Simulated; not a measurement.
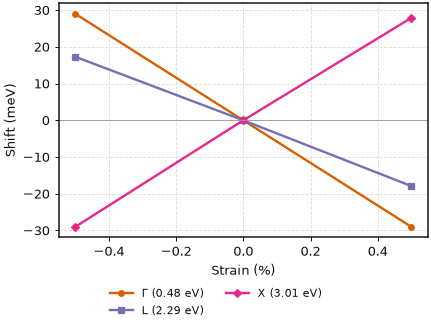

Shifts of the lowest conduction level at the points named, against the centre of the valence top at Γ (unstrained energies in the legend).

System: zincblende CdSe, space group F-43m, 2 atoms in the primitive cell, in a cell relaxed beforehand; cubic a = 6.083 Å. Here all lengths are changed by ±0.5 %, and the atoms are carried along without relaxing. Method: PBEsol, built-in PAW set, no spin polarisation, no spin-orbit coupling, 6×6×6 k mesh, 420 eV cutoff.

How fast does each conduction level move?

Answer. For each 1 % of strain: −58 meV at Γ, −35 meV at L and +57 meV at X. Over dlnV = 3 % that gives deformation potentials of −1.9 eV at Γ, −1.2 eV at L and +1.9 eV at X, against the valence top.

Spin-orbit coupling is left out, which matters for Se. The PAW data sets were made with another functional. LDA, GGA and most meta-GGA functionals understate gaps. The usual form of CdSe is wurtzite, though both occur.

Timing: 3 timed runs behind this (inputs of 2 atoms) took 3.2 to 3.3 s of wall time each, on one thread of Arm Neoverse V1. The hosts were shared, so the times are rough. The program was a development build.
